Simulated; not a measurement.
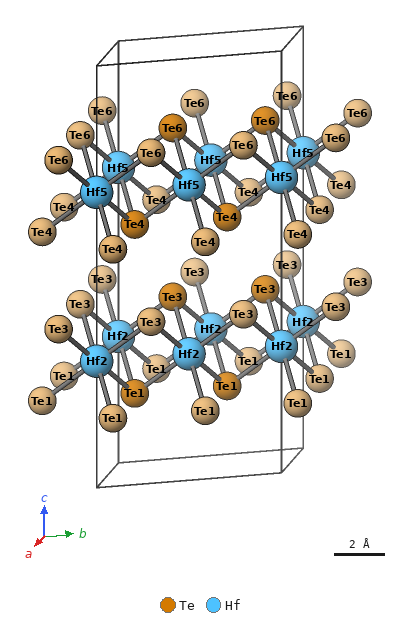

**Figure 1.** The structure (ball-and-stick view of the 1 × 2 repeat of the cell, with the vacuum cut short, seen slightly off an axis; neighbours outside the cell are drawn fainter; atoms are numbered from 1 in the order of the input). Near neighbours in the crystal (not all of them lie inside the picture): Te has 3 Hf at 2.88 Å; Hf has 6 Te at 2.88 Å.

## Single-point calculation, with input and output: HfTe2

System: HfTe2 (slab, 6 atoms in the cell).
Method: DFT PBE+D3(BJ), scalar-relativistic, plane waves, PAW, no spin polarisation.

The structure derives from a Materials Project entry. Figures and captions count atoms from 1; the log counts them from 0 in places.

**The program's output**
```
Engine: dft, aarch64-unknown-linux-gnu
Pseudopotentials: kind: paw
Pseudopotential: Te, paw, valence charge 16, recommended cutoff 420 eV (normal), Te.paw
Pseudopotential: Hf, paw, valence charge 26, recommended cutoff 420 eV (normal), Hf.paw
Functional definition: PBE
  parameter kappa = 0.804
  parameter beta = 0.06672455060314922
  exchange = pbe_x(kappa = kappa, mu = beta*pi^2/3)
  correlation = pbe_c(beta = beta)
Crystal: 6 atoms, lattice volume = 325.636 Å³
Basis set: ecut = 420 eV, 6455 PW (Γ), exchange–correlation on 54×54×360 points (8 copies of the dense FFT grid, shifted against one another)
Bands: 70, of which v1, the nominal top of the filled ones, is band 58 counted from 1 (57 counted from 0)
Symmetry: 6 space group operations
k-points: 12 of 81 (time reversal used)
Non-local potential: Te, projectors of the file, l = 0: 2, l = 1: 2, l = 2: 2, l = 3: 2
Non-local potential: Hf, projectors of the file, l = 0: 3, l = 1: 2, l = 2: 2, l = 3: 3
PAW form: soft (Blöchl's): semilocal exchange-correlation on the pseudo side does not see the compensation charge
PAW one-centre angular grid: Te, 590 points (default); XC on 64 Gauss nodes
PAW one-centre angular grid: Hf, 590 points (default); XC on 64 Gauss nodes
Initial density: superposition of atomic densities (neutral atoms: chi_scale 0, normalization atom), corrected by the library's trained network
Initial wavefunctions: pseudopotential atomic-orbital guess
Functional: x = pbe(κ = 0.804, μ = 0.2195149727645171), c = pbe(β = 0.06672455060314922)
SCF iter   1: F=—  HF=-59369.618969 eV  |F-HF|=—  |Δ(HF+E_count)|=         —  Δρ=1.16e-3  dr2=2.03e-2  ethr=1.77e-3  p=-0.000 e·Å  D=-2.68e-6 V/Å  ΔV_dip=0.00 eV  dr2_dipole=1.77e-5  V_vac-E_F(+/−)=4.64/4.64 eV  ⟨swp⟩=7.8  Hψ=3241  notcnv=0  defer=1
efield: sawtooth ramp at fractional position 0.8783 (placed from the atoms, in the widest stretch of the axis that holds none; the zero of the levels goes with the place), width 0.0400; the density the first Hamiltonian is built on has a dipole p = -0.000 e·Å; the dipole correction subtracts the counter field D = -2.68e-6 V/Å, which shifts the + side's vacuum level by +0.00 eV against the − side's; the planar-averaged density in the ramp window peaks in size at 3.7e-5 e/Å³
preconditioner: auto → LDOS  [metal: Δε(μ)=0.082 eV  Ē_g=11.405 eV  σ=0.100 eV  W_gap=0.42  n_scr=84 (ndim 8)  ℏωp=15.9 eV  f_vac=0.447  D(μ)=2.56/eV (n_scr^D=8)  β→1.0]
SCF iter   2: F=—  HF=-59369.623348 eV  |F-HF|=—  |Δ(HF+E_count)|=   4.38e-3  Δρ=1.18e-3  dr2=2.96e-2  ethr=1.75e-5  p=-0.000 e·Å  D=-1.14e-4 V/Å  ΔV_dip=0.00 eV  dr2_dipole=3.43e-5  V_vac-E_F(+/−)=4.88/4.88 eV  ⟨swp⟩=2.9  Hψ=1548  notcnv=0  defer=23
SCF iter   3: F=—  HF=-59369.618543 eV  |F-HF|=—  |Δ(HF+E_count)|=   4.80e-3  Δρ=2.84e-4  dr2=3.42e-4  ethr=1.75e-5  p=0.000 e·Å  D=1.23e-5 V/Å  ΔV_dip=-0.00 eV  dr2_dipole=4.54e-6  V_vac-E_F(+/−)=4.75/4.75 eV  ⟨swp⟩=2.0  Hψ=1318  notcnv=0  defer=23
SCF iter   4: F=—  HF=-59369.618497 eV  |F-HF|=—  |Δ(HF+E_count)|=   4.61e-5  Δρ=1.07e-4  dr2=3.72e-5  ethr=2.94e-7  p=-0.000 e·Å  D=-2.49e-5 V/Å  ΔV_dip=0.00 eV  dr2_dipole=4.99e-10  V_vac-E_F(+/−)=4.75/4.75 eV  ⟨swp⟩=2.1  Hψ=1439  notcnv=0  defer=23
SCF iter   5: F=—  HF=-59369.618514 eV  |F-HF|=—  |Δ(HF+E_count)|=   1.72e-5  Δρ=1.40e-5  dr2=8.80e-7  ethr=3.21e-8  p=0.000 e·Å  D=1.26e-5 V/Å  ΔV_dip=-0.00 eV  dr2_dipole=5.65e-8  V_vac-E_F(+/−)=4.75/4.75 eV  ⟨swp⟩=2.2  Hψ=1362  notcnv=0  defer=23
SCF iter   6: F=—  HF=-59369.618514 eV  |F-HF|=—  |Δ(HF+E_count)|=   4.22e-7  Δρ=7.47e-6  dr2=3.00e-7  ethr=8.62e-11  p=-0.000 e·Å  D=-1.26e-5 V/Å  ΔV_dip=0.00 eV  dr2_dipole=1.19e-10  V_vac-E_F(+/−)=4.75/4.75 eV  ⟨swp⟩=13.6  Hψ=4477  notcnv=0
SCF iter   7: F=-59369.618514 eV  HF=-59369.618514 eV  |F-HF|=1.14e-8  |Δ(HF+E_count)|=   1.13e-7  Δρ=1.69e-6  dr2=1.48e-8  ethr=8.62e-11  p=-0.000 e·Å  D=-4.01e-7 V/Å  ΔV_dip=0.00 eV  dr2_dipole=6.31e-10  V_vac-E_F(+/−)=4.75/4.75 eV  ⟨swp⟩=4.1  Hψ=3534  notcnv=0
SCF 1 converged in 7 iterations: F = -59369.618514 eV  dr2 = 1.48e-8
  greatest PAW one-centre occupation: 0.998 electrons in one spin orbital (limit 2), on the Hf atom at site 4 (counted from 0), in its partial waves of l = 0
```

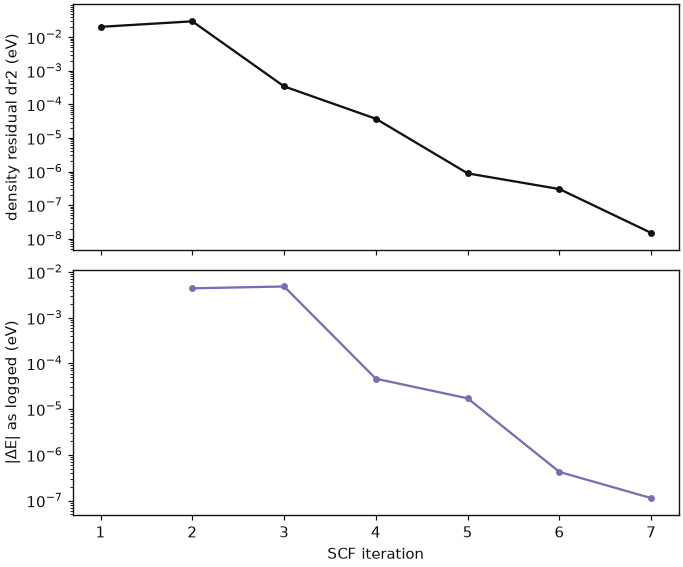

**Figure 2.** Convergence of the self-consistent field: density residual dr2 and size of the energy change against the SCF iteration. The residual falls almost steadily, with no more than small rises.

```
SCF converged after 7 iterations
Free energy (F): -59369.618514 eV
Harris-Foulkes:  -59369.618514 eV  (|F-HF|=1.14e-8)
Internal energy: -59369.605697 eV  (E = F + TS)
E sigma→0 (E₀):  -59369.612106 eV
Entropy (-TS):   -0.012817 eV (-2.136 meV/atom)
Fermi energy:    4.125126 eV
Dipole field:    D = -0.000027 V/Å  (p = -0.000048 e·Å, saw-weighted, corrected)
Work function:   Φ+ = 4.7530 eV   Φ− = 4.7524 eV
Levels:          The Fermi level and band energies are counted from a zero that moves with the ramp; work functions are not
--- Per-component energies (eV) ---
  E_band       = -2108.143191
  E_kinetic    = 1564.289558
  E_local      = -102639.465538  (includes V_loc(G=0)·N_el)
  E_nonlocal   = -3728.934971
  E_hartree    = 51156.631141
  E_xc         = -1095.825840
  E_vxc        = -947.165070  (∫ρ·V_xc dr)
  E_paw        = -32503.309701  (= ΣΔE_a)
  E_vpaw       = 1329.876746  (= ΣTr[D̂ρ^β])
  E_aug_tail   = -0.000802  (compensation charges beyond the density's cutoff)
  E_efield     = 0.000000  (sawtooth field / dipole correction)
  E_vefield    = 0.000000  (∫n·V_field dr)
  E_ewald      = 27879.173507
  E_disp       = -2.163050  (pairwise vdW)
  E_smearing   = -0.012817  (= −TS)
  E_closure    = 0.000000  (closes the sum)
  Σ components = -59369.618514   (vs F -59369.618514, Δ=0.00e0)
--- Forces (eV/Å), atoms counted from 1 ---
  atom   1  Te    -0.00000000     0.00000000     0.01732778
  atom   2  Hf     0.00000000    -0.00000000     0.07968804
  atom   3  Te     0.00000000    -0.00000000     0.06620499
  atom   4  Te    -0.00000000     0.00000000    -0.06619780
  atom   5  Hf    -0.00000000     0.00000000    -0.07968488
  atom   6  Te     0.00000000    -0.00000000    -0.01733758
  max |Σ_I F_I| component: 5.50e-7 eV/Å
--- Band table (eV; the first three rows and the last of 12) ---
  k-point 0: bands = ["-58.6555", "-58.6555", "-32.2517", "-32.2517", "-32.2511", "-32.2511", "-32.2331", "-32.2331", "-32.2329", "-32.2329", "-32.2251", "-32.2246", "-32.1988", "-32.1988", "-32.1988", "-32.1988", "-32.1767", "-32.1767", "-32.1767", "-32.1767", "-32.1651", "-32.1651", "-27.2743", "-27.2742", "-27.2672", "-27.2672", "-27.2671", "-27.2671", "-8.6527", "-8.6522", "-8.6277", "-8.6272", "-8.6271", "-8.6271", "-8.6125", "-8.6125", "-8.6125", "-8.6125", "-8.6080", "-8.6080", "-8.6080", "-8.6080", "-7.9581", "-7.8389", "-6.9839", "-6.8115", "-0.7606", "-0.2058", "2.1693", "2.2254", "2.2254", "2.2454", "2.2454", "3.1786", "4.6064", "4.6064", "4.6818", "4.6818", "4.9942", "5.1595", "5.1595", "5.1661", "5.1661", "5.3660", "8.0760", "8.2614", "8.2614", "8.3444", "8.4303", "8.4303"]
  k-point 1: bands = ["-58.6553", "-58.6553", "-32.2517", "-32.2512", "-32.2512", "-32.2506", "-32.2333", "-32.2331", "-32.2330", "-32.2328", "-32.2247", "-32.2242", "-32.1989", "-32.1989", "-32.1982", "-32.1982", "-32.1769", "-32.1769", "-32.1767", "-32.1767", "-32.1647", "-32.1647", "-27.2772", "-27.2771", "-27.2713", "-27.2713", "-27.2693", "-27.2693", "-8.6508", "-8.6504", "-8.6284", "-8.6284", "-8.6260", "-8.6256", "-8.6142", "-8.6140", "-8.6121", "-8.6121", "-8.6104", "-8.6102", "-8.6079", "-8.6079", "-7.8228", "-7.7042", "-6.9287", "-6.7656", "-0.6000", "-0.0607", "1.5200", "1.7919", "2.2548", "2.2839", "2.7203", "3.2751", "3.4344", "3.4831", "4.0281", "4.1017", "4.9603", "5.0974", "5.6130", "5.7208", "5.7425", "5.9555", "7.6467", "7.7382", "8.1283", "8.3263", "8.4479", "8.6699"]
  k-point 2: bands = ["-58.6547", "-58.6547", "-32.2518", "-32.2514", "-32.2499", "-32.2493", "-32.2339", "-32.2336", "-32.2328", "-32.2325", "-32.2237", "-32.2233", "-32.1990", "-32.1990", "-32.1967", "-32.1967", "-32.1775", "-32.1775", "-32.1767", "-32.1767", "-32.1638", "-32.1638", "-27.3022", "-27.3022", "-27.2747", "-27.2747", "-27.2639", "-27.2639", "-8.6466", "-8.6464", "-8.6316", "-8.6316", "-8.6232", "-8.6228", "-8.6169", "-8.6165", "-8.6129", "-8.6129", "-8.6115", "-8.6115", "-8.6072", "-8.6072", "-7.4525", "-7.3368", "-6.7778", "-6.6422", "-0.1760", "0.2742", "0.8803", "1.1442", "1.7554", "1.8968", "2.2683", "2.3182", "2.8165", "3.2955", "3.4524", "3.5389", "4.6100", "4.7086", "5.9735", "6.2248", "6.2779", "6.3731", "7.3760", "7.7391", "8.0780", "8.2996", "9.0435", "9.1707"]
  k-point 11: bands = ["-58.6533", "-58.6533", "-32.2505", "-32.2499", "-32.2488", "-32.2488", "-32.2337", "-32.2337", "-32.2330", "-32.2323", "-32.2216", "-32.2216", "-32.1968", "-32.1968", "-32.1954", "-32.1954", "-32.1783", "-32.1783", "-32.1770", "-32.1770", "-32.1618", "-32.1618", "-27.3247", "-27.3247", "-27.3247", "-27.3247", "-27.2464", "-27.2464", "-8.6392", "-8.6392", "-8.6386", "-8.6386", "-8.6166", "-8.6166", "-8.6163", "-8.6163", "-8.6140", "-8.6140", "-8.6140", "-8.6140", "-8.6078", "-8.6078", "-6.3027", "-6.3027", "-6.2489", "-6.2489", "-0.1556", "-0.0350", "0.3746", "0.3746", "0.5012", "0.5012", "1.4444", "1.6748", "1.8330", "1.8330", "2.0020", "2.0020", "5.8395", "5.8781", "6.0909", "6.0909", "6.3976", "6.3976", "7.9026", "7.9026", "8.3211", "8.3211", "8.4028", "9.3006"]
```

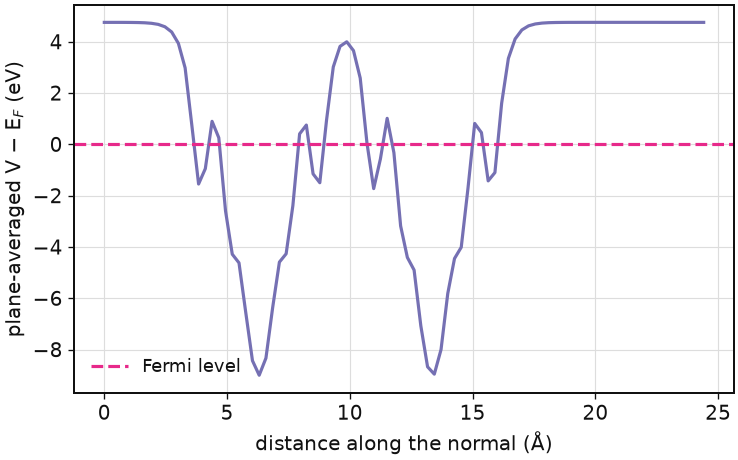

**Figure 3.** Plane average of the electrostatic potential energy of an electron across the cell, from the Fermi level. The vacuum level lies 4.75 eV above the Fermi level.

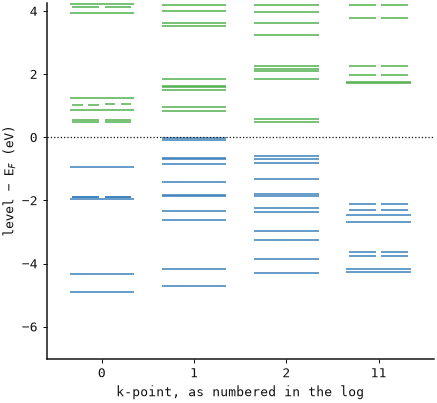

**Figure 4.** Kohn–Sham levels near the Fermi level (dotted) at the few k-points that the log prints; levels within 0.02 eV of each other stand side by side. The system is metallic on the full mesh.

This output came from the following input.

**Input**
```yaml
crystal:
  lattice:
    - [3.9028791996, 0.0, 0.0]
    - [-1.9514395998, 3.3799925348, 0.0]
    - [0.0, 0.0, 24.6848778729]
  atoms:
    - { symbol: Te, position: [0.6666666667, 0.3333333333, 0.1822978434] }
    - { symbol: Hf, position: [0.0, 0.0, 0.255063829] }
    - { symbol: Te, position: [0.3333333333, 0.6666666667, 0.3278298146] }
    - { symbol: Te, position: [0.6666666667, 1.3333333333, 0.4688068135] }
    - { symbol: Hf, position: [0.0, 1.0, 0.5415727991] }
    - { symbol: Te, position: [0.3333333333, 1.6666666667, 0.6143387847] }
basis:
  ecutwfc: 420
kpoints:
  mp_grid: { grid: [9, 9, 1] }
hamiltonian:
  xc: pbe
  dispersion: d3bj
scf:
  occupations: { method: gaussian, width: 0.1 }
output:
  forces: true
  eigenvalues: true
efield:
  axis: 3
  dipole_correction: true
  ramp_width: 0.04
```

Run as:
```bash
dft run input.yaml --threads 1 --pin off --max-ram 3072MiB --backend cpu --events-out ev --progress --plain --runs-dir out
```

**Key numbers**

| quantity | value |
| --- | --- |
| outcome | converged |
| electrons treated | 116 |
| free energy | −59369.6185 eV |
| work function, top face | 4.75 eV |
| work function, bottom face | 4.75 eV |
| Fermi energy | 4.125 eV |
| gap on the k-point mesh | none (metallic) |
| work function (upper face) | 4.75 eV |
| largest force (length of the vector) | 0.080 eV/Å |
| hardware | 1 thread of Arm Neoverse V1, 24 GiB of memory available, shared host |
| wall time | 30 s |
| peak memory | 0.58 GiB |

**Notes**

Spin–orbit coupling is left out, which matters for Hf.
